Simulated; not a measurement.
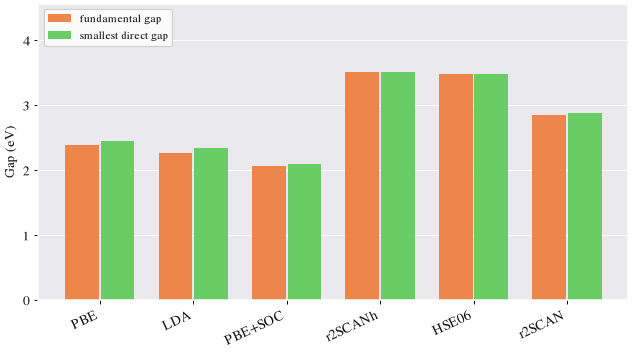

Gaps of ZrPbO$_{3}$, space group Pm-3m, 5 atoms in the cell, at several levels of theory on one cell (plane waves and PAW; edges over the mesh and the special points).

### How does the gap depend on the level, and does its kind change?

In rising order: PBE+SOC 2.06 eV, LDA 2.27 eV, PBE 2.39 eV, r2SCAN 2.85 eV, HSE06 3.48 eV and r2SCANh 3.51 eV. It is direct in r2SCANh and HSE06 and indirect in the others.

Run times: 6 timed runs behind this (inputs of 5 atoms) needed 1.4 to 55 s of wall time each (median 5.7 s), on 4 threads of Arm Neoverse V1. The hosts were shared with other jobs. The program was a development build.
